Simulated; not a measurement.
Here is a crystal structure:

```xyz
12
Lattice="2.7952 0.0000 0.0000 0.0000 2.7952 0.0000 0.0000 0.0000 24.2324" Properties=species:S:1:pos:R:3 pbc="T T T"
Ti    0.0000    0.0000   11.1063
Ti    0.0000    0.0000    3.0289
Ti    0.0000    0.0000    7.0676
Al    1.3976    1.3976    1.0095
Al    1.3976    1.3976    5.0482
Al    1.3976    1.3976    9.0870
Ti    0.0000    1.3976   23.2226
Ti    0.0000    1.3976   15.1451
Ti    0.0000    1.3976   19.1838
Al    1.3976    0.0000   13.1257
Al    1.3976    0.0000   17.1644
Al    1.3976    0.0000   21.2032
```

Interpret the file: composition, symmetry and coordination.

The stoichiometry is TiAl. Its lattice is base-centred orthorhombic, its space group Amm2 (No. 38). One cell contains 6 Ti, 6 Al, 12 atoms in all. Ti takes three kinds of site: 2a with six Al and four Ti (2.46 to 2.83 Å to Al, 2.80 Å to Ti); 2a with eight Al and four Ti in a cuboctahedral arrangement (2.83 Å to Al, 2.80 Å to Ti); 2a with eight Al and four Ti in a cuboctahedral arrangement (2.83 Å to Al, 2.80 Å to Ti). Al takes three kinds of site: 2b with six Ti and four Al (2.46 to 2.83 Å to Ti, 2.80 Å to Al); 2b with eight Ti and four Al in a cuboctahedral arrangement (2.83 Å to Ti, 2.80 Å to Al); 2b with eight Ti and four Al in a cuboctahedral arrangement (2.83 Å to Ti, 2.80 Å to Al). The bonds build a three-dimensional framework.

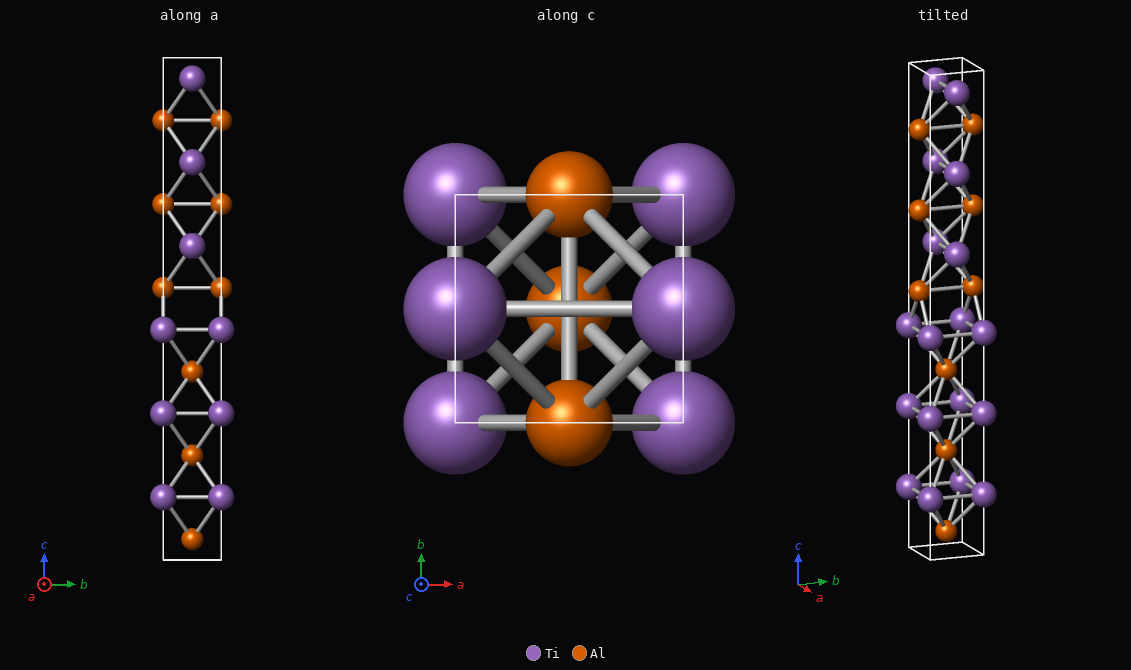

Ball-and-stick model, viewed along the a axis, along the c axis and slightly off an axis. Thin lines show the conventional unit cell, with boundary atoms drawn in all their periodic places. Colours: titanium purple, aluminium orange.

The cell started as a structure as deposited in the Crystallography Open Database. The cell was then strained or its atoms displaced on purpose. The program was used for an electronic-structure calculation on it.

At this level of theory the run's own cell isn't at rest (force components up to 2.5 eV/Å), so its distances can differ from those at equilibrium, the more so the softer the solid.

Run time: a run of the PBEsol single point behind this (6 atoms in its input) needed 30 s (wall time) on 2 threads of Intel Xeon 6975P-C (Granite Rapids), with a peak memory of 1.3 GiB. Command: `dft run input.yaml --threads 2 --pin off --max-ram 5120MiB --backend cpu --events-out ev --progress --plain --runs-dir out`. The host was shared, so the time is rough. The program was a development build.
